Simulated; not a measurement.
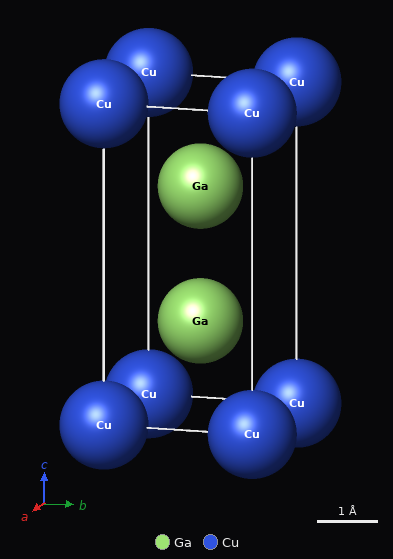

Spheres-only drawing of the structure, looking slightly off an axis. The frame is the conventional unit cell; atoms at its boundary are shown with their periodic copies.

Lattice: a = 2.59 Å, b = 2.59 Å, c = 5.50 Å, α = 90.00°, β = 90.00°, γ = 90.00°.

Question: Formula?

Answer: Ga2Cu. The cell holds 2 Ga, 1 Cu, counting shared atoms by their share.

Question: Space group?

Answer: P4/mmm (No. 123), with Ga on 2h and Cu on 1a.

The cell started as a structure as deposited in the Crystallography Open Database. It was relaxed with DFT PBEsol, scalar-relativistic, plane waves, PAW under a constraint or pressure on the cell, so some stress remains.

At this level of theory the run's own cell isn't at rest (compressed, at 30 GPa), so its distances can differ from those at equilibrium, the more so the softer the solid.

Time and hardware: the run behind this (3 atoms in its input) needed 61 s of wall time on one thread of Arm Neoverse V2, with a peak memory of 0.49 GiB. The host was shared with other jobs. The program was a development build.
